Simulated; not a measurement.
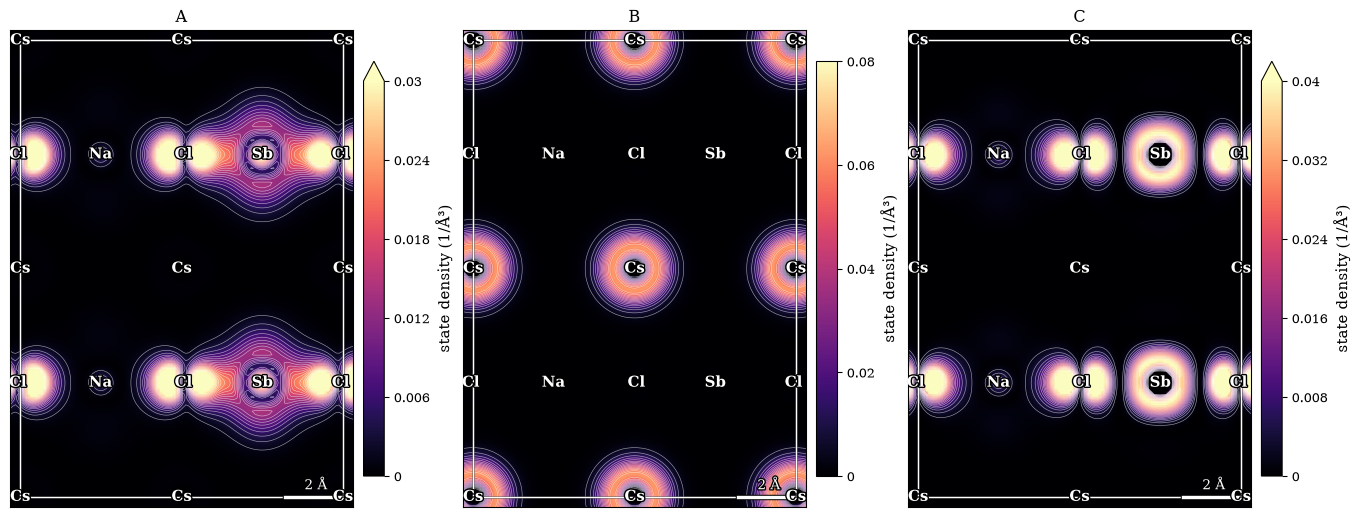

Cs$_{2}$NaSbCl$_{6}$: densities of the states in three energy windows, on the (011) plane of the conventional cell.

Space group Fm-3m. Spin-orbit coupling, left out here, splits and shifts the levels of such heavy elements, by tenths of an eV up to several eV. The cell comes from a database of computed structures, not from a measurement.

These are results of DFT PBE, scalar-relativistic, plane waves, PAW, not measurements.

Core electrons are frozen (PAW), so the fields are smoothed inside the atomic spheres.

**Match the panels to the energy ranges (zero at the valence-band maximum): −6.89 to −6.70 eV, −4.0 to −3.4 eV and −0.6 to 0.0 eV.**

Panel A: −4.0 to −3.4 eV, a separate group of bands, mainly Cl 3p (70 %) and Sb 5p (25 %).
Panel B: −6.89 to −6.70 eV, a separate group of bands, mainly Cs 5p (over 95 %).
Panel C: −0.6 to 0.0 eV, the top of the valence band, mainly Cl 3p (75 %) and Sb 5s (20 %).
The characters are Löwdin shares on a minimal set of atomic orbitals.

Time and hardware: of two timed runs behind this (inputs of 10 atoms), the shorter needed 7.1 s of wall time and the longer 32 s, on 2 threads of Arm Neoverse V1. The hosts were shared, so the times are rough. The program was a development build.
